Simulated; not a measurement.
System: InSb, space group F-43m (No. 216).

Structure:
```yaml
crystal:
  lattice:
    - [0.00000, 3.23910, 3.23910]
    - [3.23910, 0.00000, 3.23910]
    - [3.23910, 3.23910, 0.00000]
  atoms:
    - { symbol: In, position: [0.00000, 0.00000, 0.00000] }
    - { symbol: Sb, position: [0.25000, 0.25000, 0.25000] }
```

Method: volume and cell lengths of one structure relaxed by several density functionals; plane waves with PAW datasets, Γ-centred k mesh. All runs: no spin polarisation.

occupations Gaussian; smearing width 0.1 eV.

The space group named is that of the starting cell.

What does the calculation give for the volume by functional? The cases: PBE+D3(BJ); PBEsol; PBE.

PBEsol gives 34.63 Å³/atom, PBE+D3(BJ) 35.03 Å³/atom and PBE 36.51 Å³/atom.

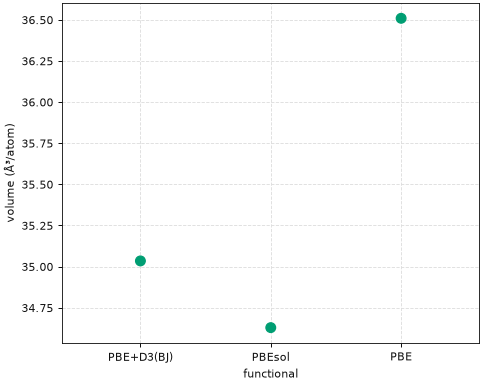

Keep in mind: the gap is small or closes, and spin-orbit coupling could change it.

Timing: 3 of the runs behind this (inputs of 2 atoms) took 53 s to 1.7 min of wall time each, on one thread of Arm Neoverse V1 or Intel Xeon at 2.7 GHz. The hosts were shared, so the times are rough. The program was a development build.
